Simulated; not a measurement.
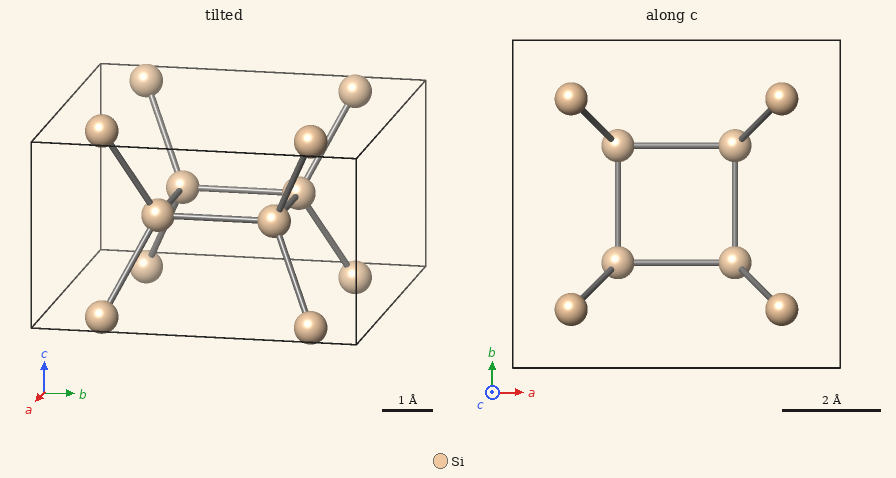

The crystal in a ball-and-stick representation, seen slightly off an axis and along the c axis. Lines trace the edges of the conventional unit cell.

Si, space group I4/mmm (No. 139), a = 6.692 Å, b = 6.692 Å, c = 3.861 Å, α = 90.00°, β = 90.00°, γ = 90.00°. The structure was taken from a structure listed in the Materials Project. Earlier steps of the study may have refined or changed the cell and positions. It was run through an electronic-structure code as a DFT input.

This one geometry was computed with an electronic-structure code (DFT, plane waves, PAW) at three levels of theory: PBE, LDA and r2SCAN.

**Which level gives the highest pressure at this volume, and what does that say about its equilibrium volume?**

Highest: PBE (0.0 GPa), which points to the largest equilibrium volume. Lowest, with the smallest volume: LDA (-3.1 GPa). Levels within 0.5 GPa of each other can't be told apart.

**How does the band gap change with the level of theory?**

LDA: a gap of 0.15 eV, indirect; PBE: a gap of 0.26 eV, indirect; r2SCAN: a gap of 0.44 eV, indirect.

**Collect the results in a table.**

| level | cutoff (eV) | k-mesh of the run's cell | gap (eV) | pressure (GPa) |
| --- | --- | --- | --- | --- |
| PBE | 420 | 10×10×10 | 0.26 | 0.0 |
| LDA | 420 | 10×10×10 | 0.15 | -3.1 |
| r2SCAN | 500 | 10×10×10 | 0.44 | -1.3 |

Gaps are taken on the k-mesh, the band path or extra points of each run.

Wall times with 4 atoms in the input: LDA single point, 2 min; PBE single point, 2 min; r2SCAN single point, 3.3 min. They ran on one thread of Intel Xeon at 2.5 GHz (Skylake/Cascade Lake). Launch command: `dft run input.yaml --threads 1 --pin off --max-ram 2560MiB --backend cpu --events-out ev --progress --plain --runs-dir out`. This isn't a like-for-like benchmark. The hosts were shared, and the program was a development build.
